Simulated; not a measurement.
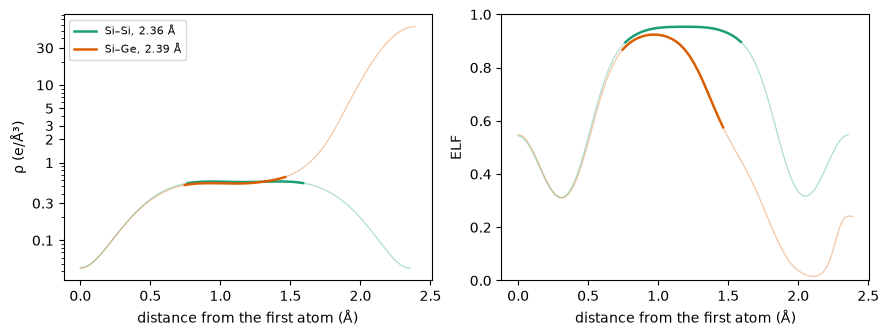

Si₇Ge. Valence pseudo-density and electron localisation function along straight lines between neighbouring atoms. Thin, pale parts lie inside the atomic spheres.

Space group P-43m; a cell that goes back to a database of computed crystals (as listed there, or changed since), not necessarily the ambient phase.

The calculation used DFT PBEsol, scalar-relativistic, plane waves, PAW.

Core electrons are frozen (PAW), and the valence fields are smoothed inside the atomic spheres.

```xyz
8
Lattice="5.4592 0.0000 0.0000 0.0000 5.4592 0.0000 0.0000 0.0000 5.4592" Properties=species:S:1:pos:R:3 pbc="T T T"
Si    1.3790    1.3790    1.3790
Si    0.0000    2.7296    2.7296
Si    2.7296    2.7296    0.0000
Si    2.7296    0.0000    2.7296
Si    4.0802    1.3790    4.0802
Si    4.0802    4.0802    1.3790
Si    1.3790    4.0802    4.0802
Ge    0.0000    0.0000    0.0000
```

What can be read from the curves?

Si–Si (2.36 Å): the density is about 0.56 e/Å³ at the midpoint; the ELF peaks at about 0.95 between the atoms: a covalent bond.
Si–Ge (2.39 Å): ρ is about 0.54 e/Å³ halfway; the ELF peaks at about 0.90 between the atoms, as expected for a covalent bond.

A run of the PBEsol single point behind this (8 atoms in its input) took 6.9 s of wall time on 2 threads of Intel Xeon Platinum 8259CL (Skylake/Cascade Lake), with a peak memory of 0.47 GiB. Command: `dft run input.yaml --threads 2 --pin off --max-ram 5120MiB --backend cpu --events-out ev --progress --plain --runs-dir out`. The host was shared, so the time is rough. The program was a development build.
